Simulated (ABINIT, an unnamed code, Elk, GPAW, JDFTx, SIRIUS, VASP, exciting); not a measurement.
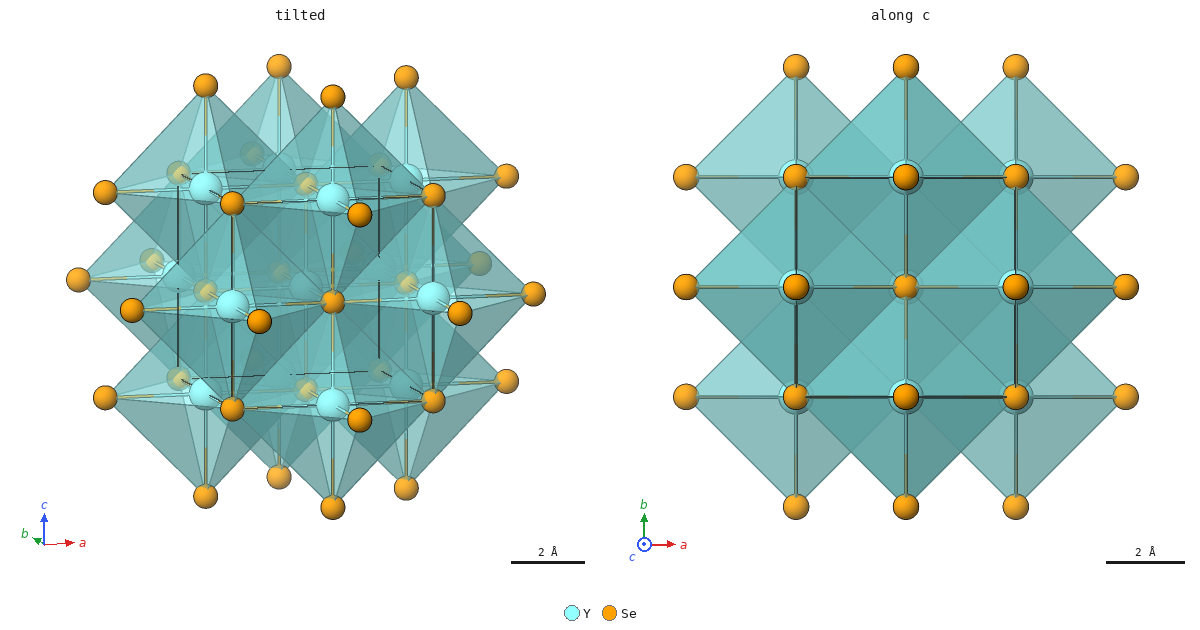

YSe, rock salt (NaCl type), space group Fm-3m (No. 225), a = 5.703 Å, b = 5.703 Å, c = 5.703 Å, α = 90.00°, β = 90.00°, γ = 90.00° (23.19 Å³/atom). Drawn in the polyhedral manner and seen slightly off an axis and along the c axis. Atoms at the boundary of the conventional unit cell (the box) are drawn once for each face, edge or corner they touch. Some atoms of the next cells are drawn as well. The cell is a structure as deposited in the Crystallography Open Database.

The cell was scaled uniformly, at fixed shape and fractional positions, in eight programs or potential sets. Alike in all runs: functional PBE; k mesh 8 × 8 × 8 on the run's cell of 2 atoms; occupations fermi-dirac, width 0.05 eV; no spin polarisation; no spin-orbit coupling.

Energies from SIRIUS (PseudoDojo 0.4.1 standard):

| volume (Å³/atom) | E − E(lowest point) (meV/atom) |
| --- | --- |
| 21.795 | 61.23 |
| 22.258 | 37.15 |
| 22.722 | 19.60 |
| 23.186 | 7.94 |
| 23.649 | 1.58 |
| 24.113 | 0.00 |
| 24.577 | 2.72 |

Fit a third-order Birch-Murnaghan equation of state to these points.

V0 = 24.04 Å³/atom (a0 = 5.773 Å), B0 = 78.3 GPa and B0′ = 4.4. V0 lies 3.7 % above the volume of the cell as given.

The same fit in all programs:

| program | V0 (Å³/atom) | a0 (Å) | B0 (GPa) | B0′ |
| --- | --- | --- | --- | --- |
| SIRIUS (PseudoDojo 0.4.1 standard) | 24.04 | 5.773 | 78.3 | 4.4 |
| GPAW (PAW data 1.2.1) | 23.97 | 5.767 | 78.5 | 4.4 |
| VASP (PBE potentials, release 64 Y_sv, Se) | 24.05 | 5.773 | 78.2 | 4.4 |
| ABINIT (JTH PAW PBE v2.0) | 24.03 | 5.771 | 78.7 | 4.3 |
| unnamed-code LAPW (all-electron) | ? | ? | ? | ? |
| Elk (all-electron) | 24.04 | 5.772 | 78.3 | 4.4 |
| JDFTx (PseudoDojo 0.5 standard) | 24.04 | 5.773 | 78.2 | 4.4 |
| exciting (all-electron) | 24.03 | 5.771 | 81.5 | 3.6 |

Estimate the row of unnamed-code LAPW (all-electron).

V0 = 24.04 Å³/atom, a0 = 5.772 Å, B0 = 78.3 GPa and B0′ = 4.4. The other rows span 23.97 to 24.05 Å³/atom and 78.2 to 81.5 GPa.

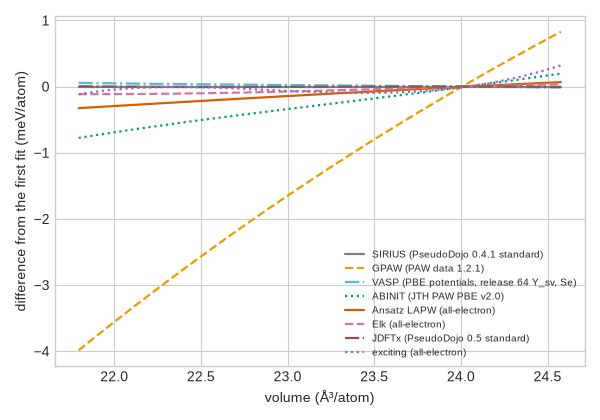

Each fitted curve, counted from its own minimum, less that of SIRIUS (PseudoDojo 0.4.1 standard). With one functional throughout, the spread comes from potentials, basis sets and numerical settings; B0′ is uncertain by a few tenths over so narrow a range. That of exciting (all-electron) lies further off, for reasons not traced.

Wall time of the runs with 2 atoms in the input, where recorded: PBE equation of state in the unnamed code, 50 s on one thread. The hosts were shared, and the unnamed code was a development build.
